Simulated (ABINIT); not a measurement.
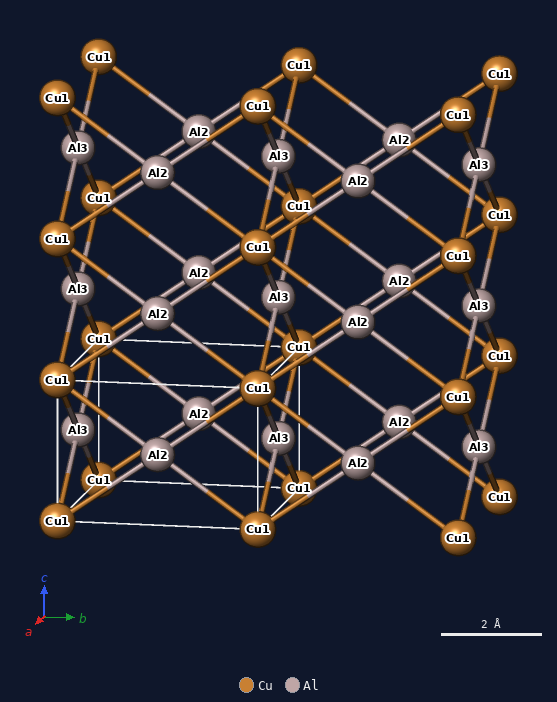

**Figure 1.** The starting structure (ball-and-stick view of the cell of the calculation, repeated 1 × 2 × 3, seen slightly off an axis; atoms are numbered from 1 in the order of the input). An atom can appear more than once, as a periodic image.

**Run report: Al2Cu, geometry relaxation (part 1 of 5)**

Al2Cu (P4/mmm, 3 atoms in the cell), computed with Kohn-Sham DFT of a periodic cell, PBEsol, PseudoDojo NC SR PBEsol v0.4.1 standard, no spin polarisation (ABINIT 10.8.3).

The structure derives from a Materials Project entry.

What the program printed
```
.Version 10.8.3 of ABINIT
 Symmetries : space group P4/m m m (#123); Bravais tP (primitive tetrag.)
================================================================================
 Values of the parameters that define the memory need of the present run
     intxc =       0    ionmov =       2      iscf =       7    lmnmax =       6
     lnmax =       6     mgfft =      54  mpssoang =       3    mqgrid =    3001
     natom =       3  nloc_mem =       1    nspden =       1   nspinor =       1
    nsppol =       1      nsym =      16    n1xccc =    2501    ntypat =       2
    occopt =       3   xclevel =       2
       mpw =        6198          nfft =      116640          nkpt =          24
================================================================================
================================================================================

--------------------------------------------------------------------------------
------------- Echo of variables that govern the present computation ------------
--------------------------------------------------------------------------------
 -outvars: echo values of preprocessed input variables --------
            acell      7.7576696717E+00  7.7576696717E+00  5.4637897106E+00 Bohr
              amu      6.35460000E+01  2.69815390E+01
          chkprim           0
      chksymtnons           0
          dilatmx      1.08000000E+00
             ecut      4.60000000E+01 Hartree
           ecutsm      5.00000000E-01 Hartree
           ionmov           2
              ixc     -116133
         kptrlatt        5    0    0      0    5    0      0    0    7
          kptrlen      3.82465280E+01
            natom           3
            nband          17
            ngfft          54      54      40
             nkpt          24
            nstep          80
             nsym          16
            ntime          50
           ntypat           2
           occopt           3
          optcell           2
           prtden           0
        prtebands           0
           prteig           0
            prtwf           0
          spgroup         123
           tolmxf      2.00000000E-05
           tolsym      1.00000000E-06
           tolvrs      1.00000000E-12
           tsmear      1.83746611E-03 Hartree
            typat      1  2  2
           xangst      0.0000000000E+00  0.0000000000E+00  0.0000000000E+00
                       0.0000000000E+00  2.0525909986E+00  1.4456564990E+00
                       2.0525909986E+00  0.0000000000E+00  1.4456564990E+00
            xcart      0.0000000000E+00  0.0000000000E+00  0.0000000000E+00
                       0.0000000000E+00  3.8788348359E+00  2.7318948553E+00
                       3.8788348359E+00  0.0000000000E+00  2.7318948553E+00
             xred      0.0000000000E+00  0.0000000000E+00  0.0000000000E+00
                       0.0000000000E+00  5.0000000000E-01  5.0000000000E-01
                       5.0000000000E-01  0.0000000000E+00  5.0000000000E-01
            znucl       29.00000   13.00000

================================================================================

 chkinp: Checking input parameters for consistency.

================================================================================
== DATASET  1 ==================================================================

--- !DatasetInfo
iteration_state: {dtset: 1, }
dimensions: {natom: 3, nkpt: 24, mband: 17, nsppol: 1, nspinor: 1, nspden: 1, mpw: 6198, }
cutoff_energies: {ecut:  46.0, pawecutdg:  -1.0, }
electrons: {nelect:   2.50000000E+01, charge:   0.00000000E+00, occopt:   3.00000000E+00, tsmear:   1.83746611E-03, }
meta: {optdriver: 0, ionmov: 2, optcell: 2, iscf: 7, paral_kgb: 0, }
...

 Real(R)+Recip(G) space primitive vectors, cartesian coordinates (Bohr,Bohr^-1):
 R(1)=  7.7576697  0.0000000  0.0000000  G(1)=  0.1289047  0.0000000  0.0000000
 R(2)=  0.0000000  7.7576697  0.0000000  G(2)=  0.0000000  0.1289047  0.0000000
 R(3)=  0.0000000  0.0000000  5.4637897  G(3)=  0.0000000  0.0000000  0.1830231
 Unit cell volume ucvol=  3.2881873E+02 bohr^3
 Angles (23,13,12)=  9.00000000E+01  9.00000000E+01  9.00000000E+01 degrees

 getcut: wavevector=  0.0000  0.0000  0.0000  ngfft=  54  54  40
         ecut(hartree)=     53.654   => boxcut(ratio)=   2.11103

--- Pseudopotential description ------------------------------------------------
- pspini: atom type   1  psp file is ./Cu.upf
  29.00000  19.00000  180301                  znucl, zion, pspdat
12 -116133 2 -1 1492                          pspcod,pspxc,lmax,lloc,mmax
     nproj     2     2     2

- pspini: atom type   2  psp file is ./Al.upf
  13.00000   3.00000  180301                  znucl, zion, pspdat
12 -116133 2 -1 1876                          pspcod,pspxc,lmax,lloc,mmax
     nproj     2     2     2

   5.75126967E+02                                ecore*ucvol(ha*bohr**3)
--------------------------------------------------------------------------------

================================================================================

=== [ionmov= 2] Broyden-Fletcher-Goldfarb-Shanno method (forces)
================================================================================

--- Iteration: ( 1/50) Internal Cycle: (1/1)
--------------------------------------------------------------------------------

---SELF-CONSISTENT-FIELD CONVERGENCE--------------------------------------------

--- !BeginCycle
iteration_state: {dtset: 1, itime: 1, icycle: 1, }
solver: {iscf: 7, nstep: 80, nline: 4, wfoptalg: 0, }
tolerances: {tolvrs: 1.00E-12, }
...

     iter   Etot(hartree)      deltaE(h)  residm     vres2
 ETOT  1  -187.07199577250    -1.871E+02 1.957E-01 3.899E+04
 ETOT  2  -186.74093048316     3.311E-01 1.565E-01 7.194E+04
 ETOT  3  -192.49425185120    -5.753E+00 6.389E-02 1.603E+04
 ETOT  4  -193.39611067039    -9.019E-01 4.300E-02 6.747E+03
 ETOT  5  -193.87386051528    -4.777E-01 1.404E-02 2.045E+03
 ETOT  6  -193.88595183824    -1.209E-02 2.341E-03 1.942E+03
 ETOT  7  -194.08841703681    -2.025E-01 5.345E-03 1.183E+02
 ETOT  8  -194.09965481426    -1.124E-02 2.840E-03 1.397E+00
 ETOT  9  -194.09933577982     3.190E-04 7.992E-04 2.424E+00
 ETOT 10  -194.09987082701    -5.350E-04 8.601E-04 4.569E-01
 ETOT 11  -194.09976940164     1.014E-04 3.168E-03 1.379E+00
 ETOT 12  -194.09989686124    -1.275E-04 1.908E-03 5.011E-02
 ETOT 13  -194.09990401505    -7.154E-06 2.496E-03 3.412E-03
 ETOT 14  -194.09990424396    -2.289E-07 3.874E-04 3.656E-05
 ETOT 15  -194.09990424938    -5.422E-09 3.655E-04 5.875E-08
 ETOT 16  -194.09990424936     2.166E-11 6.332E-05 8.343E-10
 ETOT 17  -194.09990424937    -1.089E-11 7.393E-05 5.968E-11
 ETOT 18  -194.09990424937     8.811E-13 5.960E-05 1.674E-11
 ETOT 19  -194.09990424938    -1.097E-11 6.978E-05 1.282E-12
 ETOT 20  -194.09990424938     3.098E-12 5.414E-05 1.032E-14

 At SCF step   20       vres2   =  1.03E-14 < tolvrs=  1.00E-12 =>converged.

 Cartesian components of stress tensor (hartree/bohr^3)
  sigma(1 1)=  7.26416275E-05  sigma(3 2)=  0.00000000E+00
  sigma(2 2)=  7.26416275E-05  sigma(3 1)=  0.00000000E+00
  sigma(3 3)=  1.16262372E-04  sigma(2 1)=  0.00000000E+00

--- !ResultsGS
iteration_state: {dtset: 1, itime: 1, icycle: 1, }
comment   : Summary of ground state results
lattice_vectors:
- [  7.7576697,   0.0000000,   0.0000000, ]
- [  0.0000000,   7.7576697,   0.0000000, ]
- [  0.0000000,   0.0000000,   5.4637897, ]
lattice_lengths: [   7.75767,    7.75767,    5.46379, ]
lattice_angles: [ 90.000,  90.000,  90.000, ] # degrees, (23, 13, 12)
lattice_volume:   3.2881873E+02
convergence: {deltae:  3.098E-12, res2:  1.032E-14, residm:  5.414E-05, diffor: null, }
etotal    :  -1.94099904E+02
entropy   :   0.00000000E+00
fermie    :   2.68936335E-01
cartesian_stress_tensor: # hartree/bohr^3
- [  7.26416275E-05,   0.00000000E+00,   0.00000000E+00, ]
- [  0.00000000E+00,   7.26416275E-05,   0.00000000E+00, ]
- [  0.00000000E+00,   0.00000000E+00,   1.16262372E-04, ]
pressure_GPa:  -2.5650E+00
xred      :
- [  0.0000E+00,   0.0000E+00,   0.0000E+00, Cu]
- [  0.0000E+00,   5.0000E-01,   5.0000E-01, Al]
- [  5.0000E-01,   0.0000E+00,   5.0000E-01, Al]
cartesian_forces: # hartree/bohr
- [ -0.00000000E+00,  -0.00000000E+00,  -0.00000000E+00, ]
- [ -0.00000000E+00,  -0.00000000E+00,  -0.00000000E+00, ]
- [ -0.00000000E+00,  -0.00000000E+00,  -0.00000000E+00, ]
force_length_stats: {min:   0.00000000E+00, max:   0.00000000E+00, mean:   0.00000000E+00, }
...

 Integrated electronic density in atomic spheres:
 ------------------------------------------------
 Atom  Sphere_radius  Integrated_density
    1        2.00000         17.39346952
    2        2.00000          0.87349794
    3        2.00000          0.87349794

---OUTPUT-----------------------------------------------------------------------

 Cartesian coordinates (xcart) [bohr]
  0.00000000000000E+00  0.00000000000000E+00  0.00000000000000E+00
  0.00000000000000E+00  3.87883483585000E+00  2.73189485530000E+00
  3.87883483585000E+00  0.00000000000000E+00  2.73189485530000E+00
 Reduced coordinates (xred)
  0.00000000000000E+00  0.00000000000000E+00  0.00000000000000E+00
  0.00000000000000E+00  5.00000000000000E-01  5.00000000000000E-01
  5.00000000000000E-01  0.00000000000000E+00  5.00000000000000E-01
 Cartesian forces (fcart) [Ha/bohr]; max,rms= 0.00000E+00 0.00000E+00 (free atoms)
 -0.00000000000000E+00 -0.00000000000000E+00 -0.00000000000000E+00
 -0.00000000000000E+00 -0.00000000000000E+00 -0.00000000000000E+00
 -0.00000000000000E+00 -0.00000000000000E+00 -0.00000000000000E+00
 Gradient of E wrt nuclear positions in reduced coordinates (gred)
  0.00000000000000E+00  0.00000000000000E+00  0.00000000000000E+00
  0.00000000000000E+00  0.00000000000000E+00  0.00000000000000E+00
  0.00000000000000E+00  0.00000000000000E+00  0.00000000000000E+00
 Scale of Primitive Cell (acell) [bohr]
  7.75766967170000E+00  7.75766967170000E+00  5.46378971060000E+00
 Real space primitive translations (rprimd) [bohr]
  7.75766967170000E+00  0.00000000000000E+00  0.00000000000000E+00
  0.00000000000000E+00  7.75766967170000E+00  0.00000000000000E+00
  0.00000000000000E+00  0.00000000000000E+00  5.46378971060000E+00
 Unitary Cell Volume (ucvol) [Bohr^3]=  3.28818725730566E+02
 Angles (23,13,12)= [degrees]
  9.00000000000000E+01  9.00000000000000E+01  9.00000000000000E+01
 Lengths [Bohr]
  7.75766967170000E+00  7.75766967170000E+00  5.46378971060000E+00
 Stress tensor in cartesian coordinates (strten) [Ha/bohr^3]
  7.26416274646220E-05  0.00000000000000E+00  0.00000000000000E+00
  0.00000000000000E+00  7.26416274646220E-05  0.00000000000000E+00
  0.00000000000000E+00  0.00000000000000E+00  1.16262372268340E-04
 Total energy (etotal) [Ha]= -1.94099904249379E+02

--- Iteration: ( 2/50) Internal Cycle: (1/1)
--------------------------------------------------------------------------------

---SELF-CONSISTENT-FIELD CONVERGENCE--------------------------------------------

--- !BeginCycle
iteration_state: {dtset: 1, itime: 2, icycle: 1, }
solver: {iscf: 7, nstep: 80, nline: 4, wfoptalg: 0, }
tolerances: {tolvrs: 1.00E-12, }
...

     iter   Etot(hartree)      deltaE(h)  residm     vres2
 ETOT  1  -194.04947529285    -1.940E+02 2.987E-04 4.723E+02
 ETOT  2  -193.67066009230     3.788E-01 3.115E-04 2.728E+03
 ETOT  3  -194.08927800913    -4.186E-01 5.333E-03 7.316E+01
 ETOT  4  -194.09990428800    -1.063E-02 1.734E-04 2.382E+00
 ETOT  5  -194.10010212523    -1.978E-04 8.296E-05 4.581E-02
 ETOT  6  -194.10010148939     6.358E-07 3.928E-05 7.345E-02
 ETOT  7  -194.10010976038    -8.271E-06 6.109E-05 8.842E-04
 ETOT  8  -194.10010984822    -8.783E-08 5.412E-05 4.184E-06
 ETOT  9  -194.10010984888    -6.693E-10 5.328E-05 2.995E-08
 ETOT 10  -194.10010984889    -3.951E-12 5.196E-05 1.207E-08
 ETOT 11  -194.10010984889    -6.224E-12 4.218E-05 2.082E-12
 ETOT 12  -194.10010984889     6.992E-12 4.595E-05 1.696E-13

 At SCF step   12       vres2   =  1.70E-13 < tolvrs=  1.00E-12 =>converged.

 Cartesian components of stress tensor (hartree/bohr^3)
  sigma(1 1)=  4.96179319E-05  sigma(3 2)=  0.00000000E+00
  sigma(2 2)=  4.96179319E-05  sigma(3 1)=  0.00000000E+00
  sigma(3 3)=  8.99038323E-05  sigma(2 1)=  0.00000000E+00

--- !ResultsGS
iteration_state: {dtset: 1, itime: 2, icycle: 1, }
comment   : Summary of ground state results
lattice_vectors:
- [  7.7407638,   0.0000000,   0.0000000, ]
- [  0.0000000,   7.7407638,   0.0000000, ]
- [  0.0000000,   0.0000000,   5.4447327, ]
lattice_lengths: [   7.74076,    7.74076,    5.44473, ]
lattice_angles: [ 90.000,  90.000,  90.000, ] # degrees, (23, 13, 12)
lattice_volume:   3.2624525E+02
convergence: {deltae:  6.992E-12, res2:  1.696E-13, residm:  4.595E-05, diffor: null, }
etotal    :  -1.94100110E+02
entropy   :   0.00000000E+00
fermie    :   2.71994533E-01
cartesian_stress_tensor: # hartree/bohr^3
- [  4.96179319E-05,   0.00000000E+00,   0.00000000E+00, ]
- [  0.00000000E+00,   4.96179319E-05,   0.00000000E+00, ]
- [  0.00000000E+00,   0.00000000E+00,   8.99038323E-05, ]
pressure_GPa:  -1.8549E+00
xred      :
- [  0.0000E+00,   0.0000E+00,   0.0000E+00, Cu]
- [  0.0000E+00,   5.0000E-01,   5.0000E-01, Al]
- [  5.0000E-01,   0.0000E+00,   5.0000E-01, Al]
cartesian_forces: # hartree/bohr
- [ -0.00000000E+00,  -0.00000000E+00,  -0.00000000E+00, ]
- [ -0.00000000E+00,  -0.00000000E+00,  -0.00000000E+00, ]
- [ -0.00000000E+00,  -0.00000000E+00,  -0.00000000E+00, ]
force_length_stats: {min:   0.00000000E+00, max:   0.00000000E+00, mean:   0.00000000E+00, }
...

 Integrated electronic density in atomic spheres:
 ------------------------------------------------
 Atom  Sphere_radius  Integrated_density
    1        2.00000         17.40601589
    2        2.00000          0.88237411
    3        2.00000          0.88237411

---OUTPUT-----------------------------------------------------------------------
```

Run time: the PBEsol cell relaxation behind this (3 atoms in its input) took 3.6 min of wall time on 4 MPI ranks of Arm Neoverse V2. Command: `mpirun --bind-to none -np 4 abinit run.abi > log 2>&1`. The host was shared with other jobs, which can slow a run.
